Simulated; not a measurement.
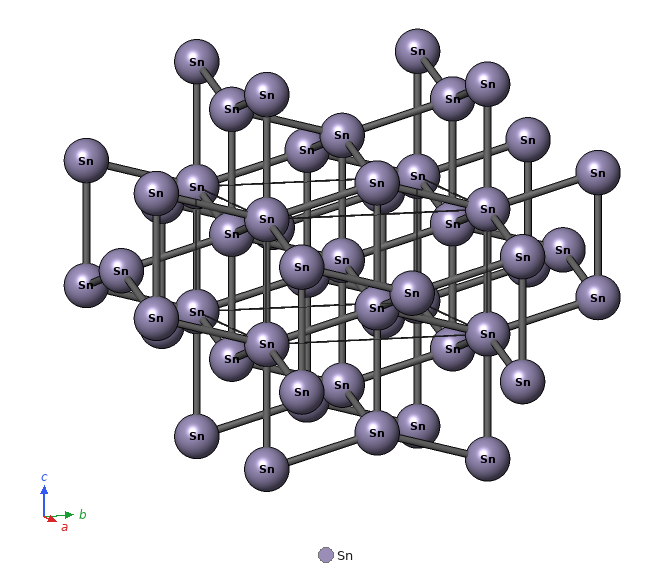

A ball-and-stick rendering, viewed slightly off an axis. The conventional unit cell is outlined; an atom on or near a face, edge or corner is repeated at each equivalent position. The first bonded neighbours in the surrounding cells are also shown.

Sn, β-tin type, space group I4_1/amd (No. 141), a = 5.929 Å, b = 5.929 Å, c = 3.233 Å, α = 90.00°, β = 90.00°, γ = 90.00°. Starting structure: a structure listed in the Materials Project. Earlier steps of the study, as a rule a relaxation of our own, may have changed the cell and positions, so they can lie some per cent off the listed ones. The program was used for an electronic-structure calculation on it.

This one geometry was computed with an electronic-structure code (DFT, plane waves, PAW) at four levels of theory: PBE with spin-orbit coupling, LDA, r2SCAN and PBE.

Which level gives the highest pressure at this volume, and what does that say about its equilibrium volume?

Highest: PBE with spin-orbit coupling (0.0 GPa) and PBE (0.0 GPa), which points to the largest equilibrium volume. Lowest, with the smallest volume: LDA (-4.0 GPa). Levels within 0.5 GPa of each other can't be told apart.

How does the band gap change with the level of theory?

All levels give a metal.

Collect the results in a table.

| level | cutoff (eV) | k-mesh of the run's cell | gap (eV) | pressure (GPa) |
| --- | --- | --- | --- | --- |
| PBE with spin-orbit coupling | 420 | 14×14×14 | metal | 0.0 |
| LDA | 420 | 14×14×14 | metal | -4.0 |
| r2SCAN | 500 | 14×14×14 | metal | -1.5 |
| PBE | 420 | 14×14×14 | metal | 0.0 |

Gaps are taken on the k-mesh, the band path or extra points of each run.

Wall time of the runs with 2 atoms in the input: PBE single point, 28 s; LDA single point, 54 s; r2SCAN single point, 94 s; PBE single point with spin-orbit coupling, 2.2 min. They ran on one thread of AMD EPYC 7R43 (Zen 3) or AMD EPYC 9R45 (Zen 5). Launch command: `dft run input.yaml --threads 1 --pin off --max-ram 2560MiB --backend cpu --events-out ev --progress --plain --runs-dir out`. Each time covers all that its run computed. The hosts were shared, and the program was a development build.
